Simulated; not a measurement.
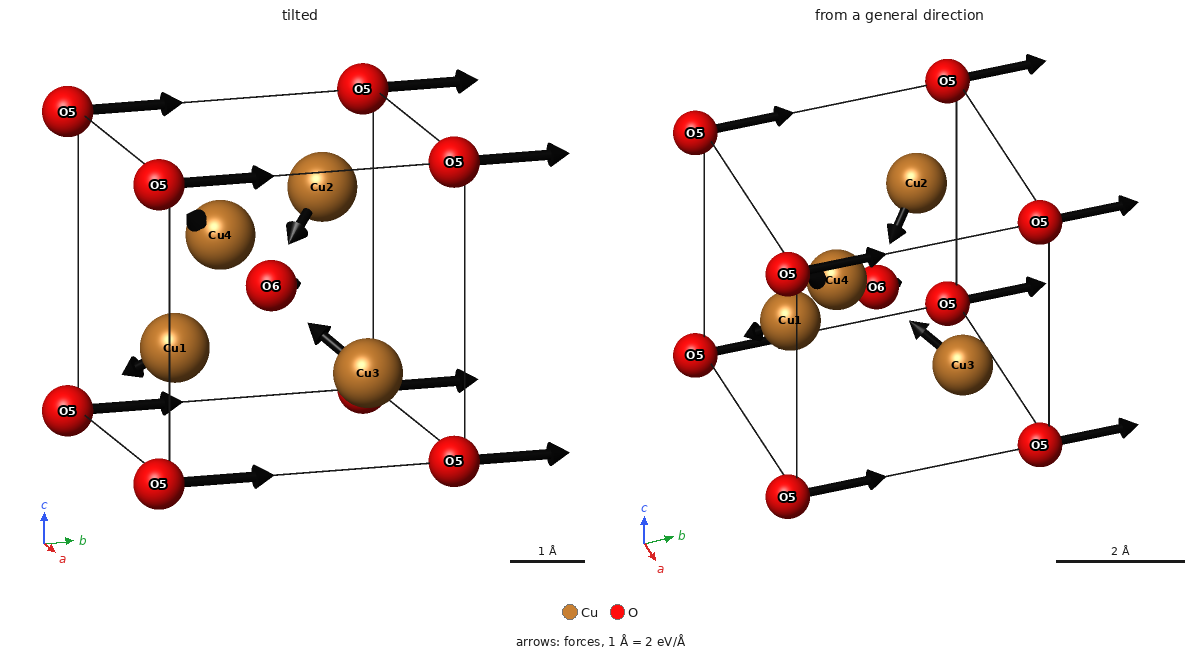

Shown here is a spheres-only view of the crystal, taken slightly off an axis and from a general direction. Lines trace the edges of the simulation cell. The arrows are the computed forces on the atoms.

System: Cu₂O. Setup: unnamed code, DFT PBEsol, scalar-relativistic, plane waves, PAW; plane-wave cutoff 420 eV, the zone sampled with 8×8×8 points, Gaussian smearing of 0.05 eV, no spin polarisation.

### Could this be the end point of a relaxation?

No. The atoms still feel forces of up to about 2.7 eV/Å, far above a usual threshold of 0.01 to 0.03 eV/Å.

### Identify the atom with the maximum force.

O5, about 2.7 eV/Å.

Starting structure: a structure as deposited in the Crystallography Open Database. The cell was then strained or its atoms displaced on purpose. A calculation with the program used it as input.

The PBEsol single point behind this (6 atoms in its input) took 24 s (wall time) on 2 threads of Arm Neoverse V1, with a peak memory of 0.53 GiB. The host was shared, and the program was a development build.
